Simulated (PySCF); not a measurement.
**A series of single points on In**

System: In (1 atom in the cell).
Method: Kohn-Sham DFT of a periodic cell in Gaussian orbitals, LDA, DZVP-MOLOPT-SR/GTH-PBE, no spin polarisation (PySCF 2.14.0).

The 7 runs differ only in the geometry, by an even scaling of the cell at fixed fractional positions. The structure derives from an entry of the Crystallography Open Database.

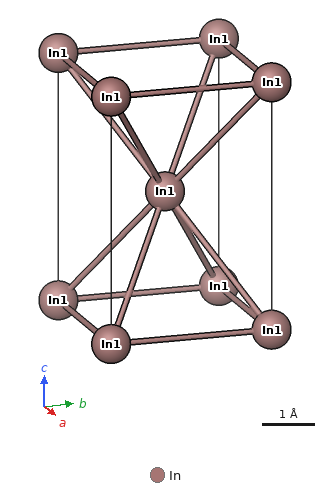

Figure 1. The structure of run 4 (ball-and-stick view of the cell 2 times as large as that of the calculation, set on its symmetry axes, seen slightly off an axis; atoms are numbered from 1 in the order of the input). An atom can appear more than once, as a periodic image.

## Input file of run 4
```python
import json
import numpy as np
from pyscf.pbc import gto, scf, dft, df
from pyscf.pbc.tools import pyscf_ase
import spglib
from ase import Atoms
from ase.io import read

conv = read('In.cif')
a, x, z = spglib.find_primitive((conv.cell[:], conv.get_scaled_positions(), conv.numbers), symprec=1e-4)
atoms = Atoms(z, cell=a, scaled_positions=x, pbc=True)
cell = pyscf_ase.cell_from_ase(atoms)
cell.basis = 'DZVP-MOLOPT-SR-GTH-q13'
cell.pseudo = 'GTH-PBE-q13'
cell.ke_cutoff = 93  # hartree
cell.exp_to_discard = 0.02
cell.precision = 1e-08
cell.space_group_symmetry = True
cell.symmorphic = False
cell.max_memory = 5880  # MB
cell.verbose = 4
cell.build()

res = {}
kpts = cell.make_kpts([4, 4, 4], space_group_symmetry=True, time_reversal_symmetry=True)
cell.space_group_symmetry = False  # the mesh holds the operations; no search on the supercells of the integral code
mf = dft.KRKS(cell, kpts, xc='LDA_X,LDA_C_PW')
mf = mf.multigrid_numint()
mf = mf.smearing(sigma=0.00183747, method='fermi')  # hartree
mf.conv_tol = 1e-07
mf.max_cycle = 60

atoms.calc = pyscf_ase.PySCF(method=mf)
print('ASE energy = %.8f eV' % atoms.get_potential_energy())
mf = atoms.calc.method_scan
res.update(converged=bool(mf.converged), e_tot=mf.e_tot, nelec=cell.nelectron, nao=cell.nao, mesh=list(map(int, cell.mesh)), a=cell.lattice_vectors().tolist(), coords=cell.atom_coords().tolist(),
           mo_energy=[np.real(x).tolist() for x in mf.mo_energy], mo_occ=[np.real(x).tolist() for x in mf.mo_occ])
res.update(e_free=mf.e_free, e_zero=mf.e_zero)
res.update(kpts=kpts.kpts_scaled_ibz.tolist(), weights=kpts.weights_ibz.tolist())
res['parts'] = {k: float(np.real(v)) for k, v in mf.scf_summary.items() if np.isscalar(v)}
json.dump(res, open('results.json', 'w'))
if not mf.converged:
    raise SystemExit('SCF not converged')

print('levels (eV)')
for i, kp in enumerate(res['kpts'][:40]):
    print('k %7.4f %7.4f %7.4f  ' % tuple(kp), ' '.join('%.3f' % (x * 27.211386) for x in res['mo_energy'][i][:12]))

mf = mf.to_khf()  # unfold to the whole mesh
kpts = mf.kpts
# Mulliken populations
dm, s = np.asarray(mf.make_rdm1()), np.asarray(mf.get_ovlp())
sites = cell.aoslice_by_atom()[:, 2:]
tot = np.einsum('kij,kji->i', dm, s).real / len(kpts)
res['mulliken'] = [cell.atom_charge(i) - tot[a0:a1].sum() for i, (a0, a1) in enumerate(sites)]
print('Mulliken charges', np.round(res['mulliken'], 5))
res['done'] = True
json.dump(res, open('results.json', 'w'))
```

## File In.cif of run 4
```
data_In
_cell_length_a 3.25094000
_cell_length_b 3.25094000
_cell_length_c 4.94740000
_cell_angle_alpha 90.00000000
_cell_angle_beta 90.00000000
_cell_angle_gamma 90.00000000
_space_group_name_H-M_alt 'I4/mmm'
_space_group_name_Hall '-I 4 2'
_space_group_IT_number 139
loop_
_space_group_symop_operation_xyz
'x,y,z'
'-x,-y,-z'
'-y,x,z'
'y,-x,-z'
'-x,-y,z'
'x,y,-z'
'y,-x,z'
'-y,x,-z'
'x,-y,-z'
'-x,y,z'
'-y,-x,-z'
'y,x,z'
'-x,y,-z'
'x,-y,z'
'y,x,-z'
'-y,-x,z'
'x+1/2,y+1/2,z+1/2'
'-x+1/2,-y+1/2,-z+1/2'
'-y+1/2,x+1/2,z+1/2'
'y+1/2,-x+1/2,-z+1/2'
'-x+1/2,-y+1/2,z+1/2'
'x+1/2,y+1/2,-z+1/2'
'y+1/2,-x+1/2,z+1/2'
'-y+1/2,x+1/2,-z+1/2'
'x+1/2,-y+1/2,-z+1/2'
'-x+1/2,y+1/2,z+1/2'
'-y+1/2,-x+1/2,-z+1/2'
'y+1/2,x+1/2,z+1/2'
'-x+1/2,y+1/2,-z+1/2'
'x+1/2,-y+1/2,z+1/2'
'y+1/2,x+1/2,-z+1/2'
'-y+1/2,-x+1/2,z+1/2'
loop_
_atom_site_label
_atom_site_type_symbol
_atom_site_symmetry_multiplicity
_atom_site_Wyckoff_symbol
_atom_site_fract_x
_atom_site_fract_y
_atom_site_fract_z
_atom_site_occupancy
In1 In 2 a 0.0000000000 0.0000000000 0.0000000000 1
```

Command:
```bash
OMP_NUM_THREADS=4 python -u run.py > log
```

Lattice vectors (Å) and fractional positions of run 4:
```
  -1.625470    1.625470    2.473700
   1.625470   -1.625470    2.473700
   1.625470    1.625470   -2.473700
In  0.000000  0.000000  0.000000
```

Run 3 has the same physical settings and fractional positions; its lattice vectors (Å) are:
```
  -1.614560    1.614560    2.457097
   1.614560   -1.614560    2.457097
   1.614560    1.614560   -2.457097
```

## Results, with one run withheld

| run | volume per atom (Å³) | free energy per atom, from the lowest run given (meV) |
| --- | --- | --- |
| 1 | 24.575 | 18.08 |
| 2 | 25.098 | 8.51 |
| 3 | 25.621 | ? |
| 4 | 26.144 | 0.00 |
| 5 | 26.666 | 0.23 |
| 6 | 27.189 | 2.91 |
| 7 | 27.712 | 7.80 |

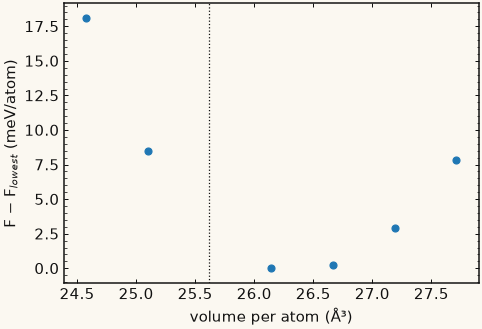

Figure 2. Free energy per atom of the runs given; the dotted line marks run 3.

Fit the runs given and predict run 3.

A cubic polynomial in V^(−2/3) (the Birch–Murnaghan form), fitted to the 6 runs given, misses them by at most 0.01 meV per atom. With x = V^(−2/3) − 0.11339 Å⁻², it reads F = −0.082963 + 593.49 x + 6.0914e+05 x² + 4.4555e+06 x³ (meV per atom). At run 3 it gives 2.64 meV per atom, and the run itself gives 2.63. The fit has its minimum at 26.361 Å³ per atom, where V d²F/dV² gives 41.5 GPa. Cell shape and fractional positions are held, so this is the stiffness under even scaling; the relaxed bulk modulus wasn't computed.

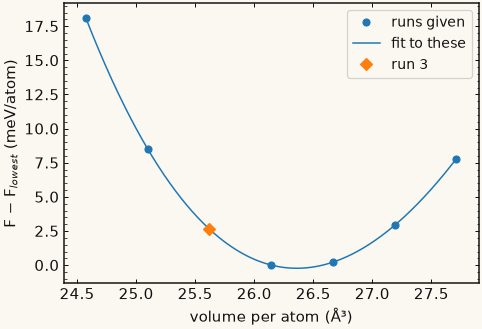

Figure 3. The fit and the withheld run.

## Output, shortened to warnings, some set-up lines, iterations and results (run 3)
```
k-points in IBZ                         weights
k-points in IBZ                         weights
k-points in IBZ                         weights
[...]
cycle= 1 E= -56.186506051063  delta_E= 0.0381  |g|= 0.483  |ddm|= 13.2
cycle= 2 E= -56.1878756579349  delta_E= -0.00137  |g|= 0.345  |ddm|= 3.96
cycle= 3 E= -56.1893806980284  delta_E= -0.00151  |g|= 0.00133  |ddm|= 1.67
cycle= 4 E= -56.1893811290977  delta_E= -4.31e-07  |g|= 9.45e-05  |ddm|= 0.0106
cycle= 5 E= -56.189381091298  delta_E= 3.78e-08  |g|= 2.51e-06  |ddm|= 0.000585
    sigma = 0.00183747  Optimized mu = 0.374987118206  entropy = 0.191797831149
nelec by numeric integration = 13.000000000000032
    Total E(T) = -56.1893810922191  Free energy = -56.1897335149799  E0 = -56.1895573035995
Extra cycle  E= -56.1893810922191  delta_E= -9.21e-10  |g|= 1.06e-06  |ddm|= 2.07e-05
converged SCF energy = -56.1893810922191
ASE energy = -1528.99093913 eV
levels (eV)
k  0.0000  0.0000  0.0000   -3.975 -3.823 -3.823 -3.722 -3.651 0.774 21.654 21.654 21.893 24.836 26.286 26.951
k  0.0000 -0.0000  0.2500   -3.956 -3.827 -3.723 -3.671 -3.613 2.727 16.569 16.989 17.405 20.185 21.367 31.961
k  0.0000 -0.0000  0.5000   -4.088 -4.032 -3.517 -3.502 -3.443 8.439 8.842 14.046 14.560 18.607 18.714 34.607
k  0.0000 -0.0000  0.7500   -3.956 -3.827 -3.723 -3.671 -3.613 2.727 16.569 16.989 17.405 20.185 21.367 31.961
k -0.0000  0.2500  0.0000   -3.931 -3.854 -3.781 -3.646 -3.638 2.176 13.765 19.721 20.679 24.287 25.375 28.267
k -0.0000  0.2500  0.2500   -3.969 -3.862 -3.699 -3.640 -3.495 6.133 9.715 14.207 15.932 19.766 25.995 29.249
k -0.0000  0.2500  0.5000   -3.969 -3.862 -3.699 -3.640 -3.495 6.133 9.715 14.207 15.932 19.766 25.995 29.249
k  0.0000  0.2500  0.7500   -3.931 -3.854 -3.781 -3.646 -3.638 2.176 13.765 19.721 20.679 24.287 25.375 28.267
k -0.0000  0.5000  0.0000   -3.960 -3.905 -3.826 -3.535 -3.489 6.141 7.003 18.358 20.084 23.912 23.975 26.132
k -0.0000  0.5000  0.2500   -3.871 -3.836 -3.719 -3.676 -3.626 4.466 12.480 12.643 18.144 21.942 27.786 28.716
k -0.0000  0.5000  0.5000   -3.960 -3.905 -3.826 -3.535 -3.489 6.141 7.003 18.358 20.084 23.912 23.975 26.132
k -0.0000  0.5000  0.7500   -3.871 -3.836 -3.719 -3.676 -3.626 4.466 12.480 12.643 18.144 21.942 27.786 28.716
k -0.0000  0.7500  0.0000   -3.931 -3.854 -3.781 -3.646 -3.638 2.176 13.765 19.721 20.679 24.287 25.375 28.267
k -0.0000  0.7500  0.2500   -3.931 -3.854 -3.781 -3.646 -3.638 2.176 13.765 19.721 20.679 24.287 25.375 28.267
k -0.0000  0.7500  0.5000   -3.969 -3.862 -3.699 -3.640 -3.495 6.133 9.715 14.207 15.932 19.766 25.995 29.249
k -0.0000  0.7500  0.7500   -3.969 -3.862 -3.699 -3.640 -3.495 6.133 9.715 14.207 15.932 19.766 25.995 29.249
k  0.2500 -0.0000  0.0000   -3.931 -3.854 -3.781 -3.646 -3.638 2.176 13.765 19.721 20.679 24.287 25.375 28.267
k  0.2500 -0.0000  0.2500   -3.969 -3.862 -3.699 -3.640 -3.495 6.133 9.715 14.207 15.932 19.766 25.995 29.249
k  0.2500 -0.0000  0.5000   -3.969 -3.862 -3.699 -3.640 -3.495 6.133 9.715 14.207 15.932 19.766 25.995 29.249
k  0.2500 -0.0000  0.7500   -3.931 -3.854 -3.781 -3.646 -3.638 2.176 13.765 19.721 20.679 24.287 25.375 28.267
k  0.2500  0.2500  0.0000   -3.871 -3.836 -3.719 -3.676 -3.626 4.466 12.480 12.643 18.144 21.942 27.786 28.716
[...]
```

Notes: Points of doubt noted for this run: coarse mesh. The k-point mesh is coarse for a cell of this size, so the results may not be converged.

Timing: 7 timed runs behind this needed 69 to 92 s of wall time each (median 85 s), on 4 threads of AMD EPYC (Zen 3). The hosts were shared with other jobs, which can slow a run.
